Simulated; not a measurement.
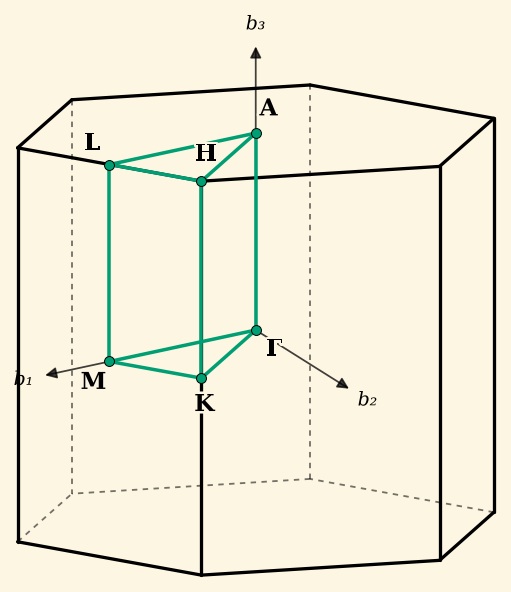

Crystal: Fe3N, the input geometry of an electronic-structure calculation (not necessarily at equilibrium). The figure shows the first Brillouin zone with its special points and a band path. Symmetry computed with spglib at a tolerance of 0.002 Å; standard conventional cell.

Labels and path follow the convention of Hinuma et al. (2017), as computed by seekpath; the arrows show the directions of the reciprocal primitive vectors b₁, b₂, b₃.

### What lattice type do the shape and the labels point to?

A primitive hexagonal lattice (hP; extended symbol hP2). The zone is a hexagonal prism in its combinatorial type: 8 faces (6 with 4 edges, 2 with 6 edges), 18 edges, 12 vertices.

### In which order does the conventional band path visit the special points?

Γ–M–K–Γ–A–L–H–A | L–M | H–K

Cost: the run behind this (8 atoms in its input) took 2.9 s (wall time) on 2 threads of Intel Xeon 6975P-C (Granite Rapids), with a peak memory of 0.39 GiB. The host was shared with other jobs. The program was a development build.
